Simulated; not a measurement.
Input

```
crystal:
  lattice:
    - [-1.4044865604, 1.4044865604, 2.0334037631]
    - [1.4044865604, -1.4044865604, 2.0334037631]
    - [1.4044865604, 1.4044865604, -2.0334037631]
  atoms:
    - { symbol: Al, position: [0.0, 0.0, 0.0] }
basis:
  ecutwfc: 500
kpoints:
  mp_grid: { grid: [18, 18, 18] }
hamiltonian:
  xc: r2scan
scf:
  occupations: { method: gaussian, width: 0.1 }
output:
  forces: true
  stress: true
  eigenvalues: true
  write_density: true
  write_potential: true
  elf: true
  volumetric_format: npy
relax:
  adjacent_minimum: "off"
  f_tol: 0.025
  max_steps: 70
  cell: { stress_tol: 0.12 }
```

Launched as:

```sh
dft run input.yaml --threads 2 --pin off --max-ram 5120MiB --backend cpu --events-out ev --progress --plain --runs-dir out
```

Below, planes, directions and counts refer to the conventional cell (a = 2.81 Å, b = 2.81 Å, c = 4.02 Å, α = 90.00°, β = 90.00°, γ = 90.00°).

The fields are those of the relaxed geometry.

Space group I4/mmm; a cell that goes back to a database of computed crystals (as listed there, or changed since), not necessarily the ambient phase; computed without spin polarisation.

Theory: DFT r2SCAN, scalar-relativistic, plane waves, PAW.

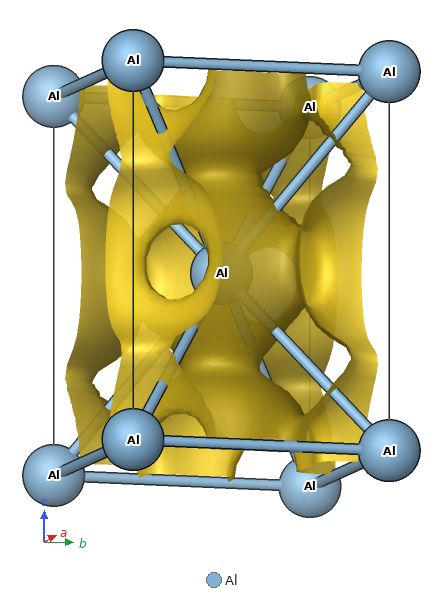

Al. Isosurface of the electron localisation function at 0.55 (yellow), seen at an oblique angle. Core shells and regions of very low density are left out. Sticks mark near contacts.

Where are the electrons localised?

The surface consists of one network that runs through the whole crystal, counted in one cell of 2 atoms. Regions shared between cells count once. There are no localised bonds or lone pairs at this value.

Values along some short contacts:
Al–Al (2.81 Å): the ELF peaks at about 0.65 between the atoms.

Does the calculation give a band gap?

It is gapless in this calculation (a metal or semimetal).

Run time: the r2SCAN cell relaxation behind this took 15 s on 2 threads of Arm Neoverse V2, with a peak memory of 0.43 GiB. The host was shared, and the program was a development build.
